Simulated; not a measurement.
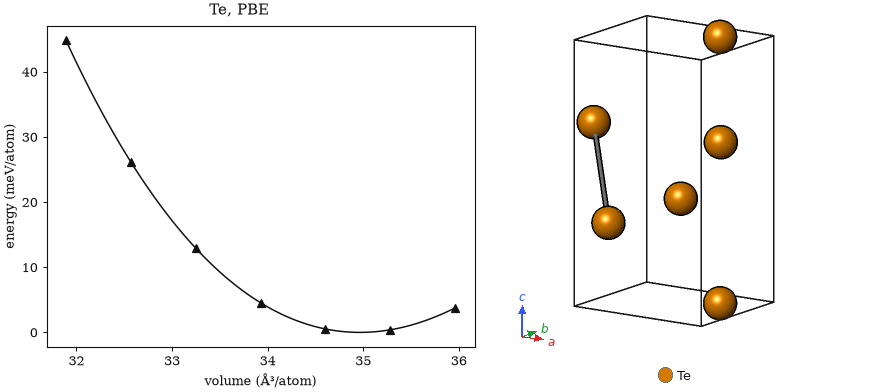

The plot gives the computed energy against volume for Te, space group P3_121 (No. 152). The conventional cell is drawn beside the plot.

Cell as given: a = 4.454 Å, b = 4.454 Å, c = 5.924 Å, α = 90.00°, β = 90.00°, γ = 120.00°; 3 atoms.

Calculation: plane-wave DFT, no spin polarisation; energies at scaled volumes of the given cell, shape and fractions fixed, counted from the fit's minimum, third-order Birch-Murnaghan fit. Level: PBE.

k mesh 7×7×5; occupations Fermi–Dirac; smearing width 0.05 eV; potentials built-in PAW; wave cutoff 420 eV; density cutoff 1680 eV.

This calculation gives: equilibrium volume 34.96 Å³/atom and bulk modulus 44.7 GPa.

Now the level changes from PBE to r2SCAN. The second calculation uses wave cutoff 500.0 eV. Predict the effect.

The equilibrium volume falls from 34.96 to 34.54 Å³/atom (−1.2 %) and the bulk modulus rises from 44.7 to 48.1 GPa (+7.6 %).

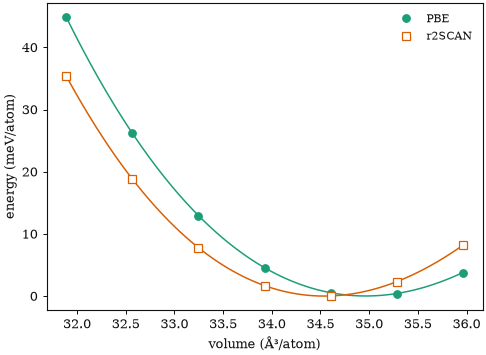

The two results together.

For both, limits of the calculation: the atomic fractions, and in a volume scan the shape, are frozen while scaling, which makes layered, chain and framework solids too stiff.

V0 and the bulk modulus come from third-order Birch–Murnaghan fits.

Wall-clock times with 3 atoms in the input: PBE single point (7 runs), 3.2 to 5.9 s each; r2SCAN single point (7 runs), 6.7 to 8.8 s each; PBE equation of state, 29 s; r2SCAN equation of state, 53 s. They ran on 2 threads of Intel Xeon 6975P-C (Granite Rapids). The times give a sense of scale, and aren't a controlled comparison. The hosts were shared, and the program was a development build.
